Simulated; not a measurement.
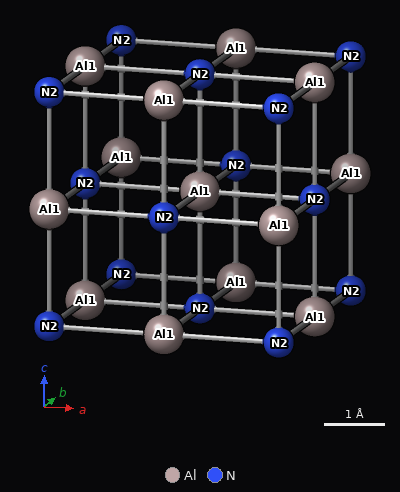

Figure 1. The structure (ball-and-stick view of the cell 4 times as large as that of the calculation, set on its symmetry axes, seen slightly off an axis; atoms are numbered from 1 in the order of the input). Near neighbours in the crystal (not all of them lie inside the picture): Al has 6 N at 2.00 Å; N has 6 Al at 2.00 Å.

# Two runs on AlN

System: AlN (Fm-3m, 2 atoms in the cell).
Method of the first run: DFT, PBE, plane waves, PAW, no spin polarisation.

The structure derives from a Materials Project entry. Text and figures count atoms from 1; the logs count them from 0 in places.

## Input file, the first run
```yaml
crystal:
  lattice:
    - [0.0, 2.0046105854, 2.0046105854]
    - [2.0046105854, 0.0, 2.0046105854]
    - [2.0046105854, 2.0046105854, 0.0]
  atoms:
    - { symbol: Al, position: [0.5, 0.5, 0.5] }
    - { symbol: "N", position: [0.0, 0.0, 0.0] }
basis:
  ecutwfc: 420
kpoints:
  mp_grid: { grid: [15, 15, 15] }
hamiltonian:
  xc: pbe
scf:
  occupations: { method: gaussian, width: 0.02 }
output:
  forces: true
  eigenvalues: true
  stress: true
```

Launched with:
```bash
dft run input.yaml --threads 1 --pin off --max-ram 1331MiB --backend cpu --events-out ev --progress --plain --runs-dir out
```

Hardware: 1 thread of an x86-64 CPU, shared host.

## Output, shortened to warnings, some set-up lines, iterations and results (the first run)
```
Basis set: ecut = 420 eV, 331 PW (Γ), exchange–correlation on 40×40×40 points (8 copies of the dense FFT grid, shifted against one another)
Symmetry: 48 space group operations
k-points: 120 of 3375
Initial density: superposition of atomic densities (neutral atoms: chi_scale 0, normalization atom), corrected by the library's trained network
[...]
SCF iter   1: F=—  HF=-923.888232 eV  |F-HF|=—  |Δ(HF+E_count)|=         —  Δρ=1.48e-3  dr2=1.66e-4  ethr=1.77e-3  ⟨swp⟩=4.8  Hψ=6701  notcnv=0
SCF iter   2: F=—  HF=-923.888270 eV  |F-HF|=—  |Δ(HF+E_count)|=   3.83e-5  Δρ=7.75e-4  dr2=2.88e-5  ethr=2.08e-6  ⟨swp⟩=2.3  Hψ=2639  notcnv=0
SCF iter   3: F=—  HF=-923.888327 eV  |F-HF|=—  |Δ(HF+E_count)|=   5.67e-5  Δρ=3.08e-4  dr2=4.29e-6  ethr=3.60e-7  ⟨swp⟩=2.0  Hψ=1337  notcnv=0
SCF iter   4: F=-923.888339 eV  HF=-923.888339 eV  |F-HF|=4.00e-9  |Δ(HF+E_count)|=   1.18e-5  Δρ=1.40e-5  dr2=1.26e-8  ethr=5.36e-8  ⟨swp⟩=2.0  Hψ=1440  notcnv=0
SCF iter   5: F=-923.888339 eV  HF=-923.888339 eV  |F-HF|=6.90e-10  |Δ(HF+E_count)|=   8.00e-9  Δρ=3.14e-6  dr2=4.75e-10  ethr=1.57e-10  ⟨swp⟩=2.6  Hψ=1477  notcnv=0
SCF iter   6: F=-923.888339 eV  HF=-923.888339 eV  |F-HF|=1.14e-13  |Δ(HF+E_count)|=  7.76e-10  Δρ=2.47e-7  dr2=4.93e-12  ethr=5.94e-12  ⟨swp⟩=1.3  Hψ=3180  notcnv=0
SCF 1 converged in 6 iterations: F = -923.888339 eV  dr2 = 4.93e-12
SCF converged after 6 iterations
Free energy (F): -923.888339 eV
Harris-Foulkes:  -923.888339 eV  (|F-HF|=1.14e-13)
Internal energy: -923.888339 eV  (E = F + TS)
E sigma→0 (E₀):  -923.888339 eV
Fermi energy:    14.069235 eV
--- Per-component energies (eV) ---
  E_band       = 41.043177
  E_kinetic    = 164.350502
  E_local      = -166.705853  (includes V_loc(G=0)·N_el)
  E_nonlocal   = 54.471237
  E_hartree    = 61.263177
  E_xc         = -103.589179
  E_vxc        = -110.430200  (∫ρ·V_xc dr)
  E_paw        = -595.028229  (= ΣΔE_a)
  E_vpaw       = -23.168984  (= ΣTr[D̂ρ^β])
  E_aug_tail   = 0.000097  (compensation charges beyond the density's cutoff)
  E_ewald      = -338.650090
  E_smearing   = -0.000000  (= −TS)
  E_closure    = 0.000000  (closes the sum)
  Σ components = -923.888339   (vs F -923.888339, Δ=0.00e0)
--- Forces (eV/Å), atoms counted from 1 ---
  atom   1  Al     0.00000000    -0.00000000    -0.00000000
  atom   2  N     -0.00000000     0.00000000     0.00000000
  max |Σ_I F_I| component: 4.27e-31 eV/Å
--- Stress (GPa, compression-positive) ---
       12.561297       0.000000       0.000000
       -0.000000      12.561297      -0.000000
        0.000000      -0.000000      12.561297
  P = ⅓ Tr σ = 12.5613 GPa (125.613 kbar)
```

The second run used a changed input.

## The two runs side by side

| quantity | the first run | the second run |
| --- | --- | --- |
| outcome | converged | converged |
| free energy per atom (eV) | −461.9442 | −461.9442 |
| gap on the mesh (eV) | 4.95 | 4.88 |
| pressure (GPa) | 12.56 | 12.56 |
| largest force (eV/Å) | 0.000 | 0.000 |
| SCF iterations | 6 | 6 |
| irreducible k-points | 120 | 47 |
| plane waves at Γ | 331 | 331 |
| wall time (shared host) | 3.7 s | 3 s |

What was changed in the input?

The change (lines with − go, lines with + come):
```diff
-  mp_grid: { grid: [15, 15, 15] }
+  mp_grid: { grid: [10, 10, 10] }
```

The free energy of the second run is 0.01 meV per atom higher, which measures how much it depends on this numerical setting. The gap on the mesh goes from 4.95 to 4.88 eV. The number of SCF iterations is the same. The irreducible k-points go from 120 to 47.

## Output, shortened to warnings, some set-up lines, iterations and results (the second run)
```
Basis set: ecut = 420 eV, 331 PW (Γ), exchange–correlation on 40×40×40 points (8 copies of the dense FFT grid, shifted against one another)
Symmetry: 48 space group operations
k-points: 47 of 1000
Initial density: superposition of atomic densities (neutral atoms: chi_scale 0, normalization atom), corrected by the library's trained network
[...]
SCF iter   1: F=—  HF=-923.888212 eV  |F-HF|=—  |Δ(HF+E_count)|=         —  Δρ=1.48e-3  dr2=1.65e-4  ethr=1.77e-3  ⟨swp⟩=4.8  Hψ=2618  notcnv=0
SCF iter   2: F=—  HF=-923.888261 eV  |F-HF|=—  |Δ(HF+E_count)|=   4.86e-5  Δρ=7.75e-4  dr2=2.89e-5  ethr=2.07e-6  ⟨swp⟩=2.3  Hψ=1022  notcnv=0
SCF iter   3: F=—  HF=-923.888317 eV  |F-HF|=—  |Δ(HF+E_count)|=   5.60e-5  Δρ=3.08e-4  dr2=4.30e-6  ethr=3.61e-7  ⟨swp⟩=2.0  Hψ=519  notcnv=0
SCF iter   4: F=-923.888329 eV  HF=-923.888329 eV  |F-HF|=4.68e-9  |Δ(HF+E_count)|=   1.18e-5  Δρ=1.37e-5  dr2=1.17e-8  ethr=5.37e-8  ⟨swp⟩=2.0  Hψ=564  notcnv=0
SCF iter   5: F=-923.888329 eV  HF=-923.888329 eV  |F-HF|=6.44e-10  |Δ(HF+E_count)|=   8.30e-9  Δρ=3.04e-6  dr2=4.55e-10  ethr=1.46e-10  ⟨swp⟩=2.5  Hψ=572  notcnv=0
SCF iter   6: F=-923.888329 eV  HF=-923.888329 eV  |F-HF|=2.27e-13  |Δ(HF+E_count)|=  7.29e-10  Δρ=2.47e-7  dr2=4.76e-12  ethr=5.68e-12  ⟨swp⟩=1.3  Hψ=1280  notcnv=0
SCF 1 converged in 6 iterations: F = -923.888329 eV  dr2 = 4.76e-12
SCF converged after 6 iterations
Free energy (F): -923.888329 eV
Harris-Foulkes:  -923.888329 eV  (|F-HF|=2.27e-13)
Internal energy: -923.888329 eV  (E = F + TS)
E sigma→0 (E₀):  -923.888329 eV
Fermi energy:    14.033917 eV
--- Per-component energies (eV) ---
  E_band       = 41.043595
  E_kinetic    = 164.350447
  E_local      = -166.706431  (includes V_loc(G=0)·N_el)
  E_nonlocal   = 54.471553
  E_hartree    = 61.263564
  E_xc         = -103.589058
  E_vxc        = -110.430049  (∫ρ·V_xc dr)
  E_paw        = -595.028411  (= ΣΔE_a)
  E_vpaw       = -23.169175  (= ΣTr[D̂ρ^β])
  E_aug_tail   = 0.000097  (compensation charges beyond the density's cutoff)
  E_ewald      = -338.650090
  E_smearing   = -0.000000  (= −TS)
  E_closure    = 0.000000  (closes the sum)
  Σ components = -923.888329   (vs F -923.888329, Δ=0.00e0)
--- Forces (eV/Å), atoms counted from 1 ---
  atom   1  Al     0.00000000     0.00000000     0.00000000
  atom   2  N     -0.00000000     0.00000000    -0.00000000
  max |Σ_I F_I| component: 3.12e-31 eV/Å
--- Stress (GPa, compression-positive) ---
       12.557885       0.000000      -0.000000
        0.000000      12.557885       0.000000
        0.000000      -0.000000      12.557885
  P = ⅓ Tr σ = 12.5579 GPa (125.579 kbar)
```

For both runs: The cell is under a pressure of 12.6 GPa at this level, so it is not at its volume of zero pressure.
